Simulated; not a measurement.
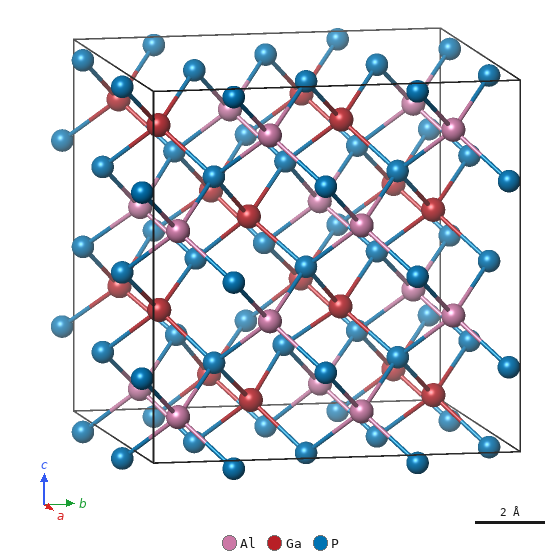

Ball-and-stick drawing of the structure, looking slightly off an axis. The wireframe shows the supercell. The host is AlGaP$_{2}$, in a cell of 64 sites, and the cell carries a charge of -1.

> Spot the defect.

An aluminium vacancy. Around the empty site lie four P at about 2.3 Å.

The numbers come from an electronic-structure code, DFT PBE, scalar-relativistic, plane waves, PAW, using a basis cut at 420 eV, k-points on a 1×1×1 grid, Gaussian smearing of 0.01 eV, collinear spins.

> Does the defect carry a magnetic moment?

Yes, 2.0 μB in the cell.

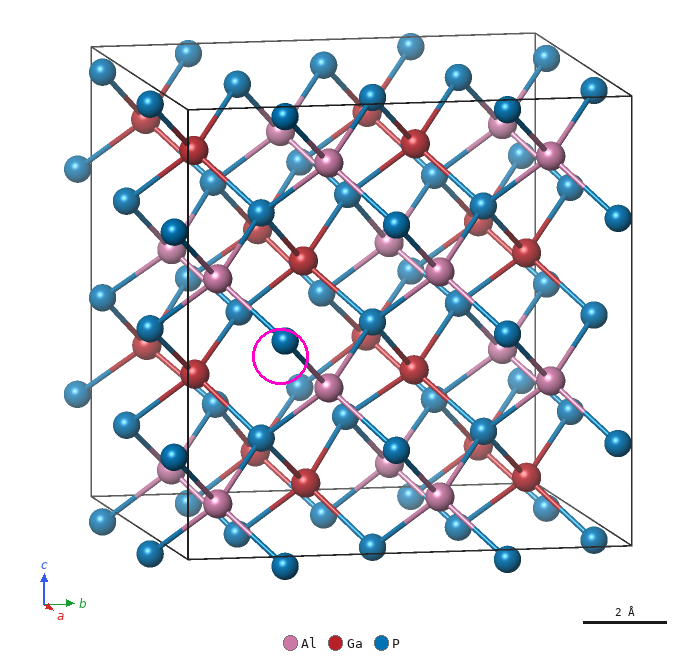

The same cell with a ring at the defect's site.

The atoms were relaxed in the host's cell with DFT PBE, scalar-relativistic, plane waves, PAW.

Cost: the PBE relaxation behind this (63 atoms in its input) took 82 s of wall time on 4 threads of Arm Neoverse V2, with a peak memory of 2.2 GiB. The machine was shared, and the program was a development build.
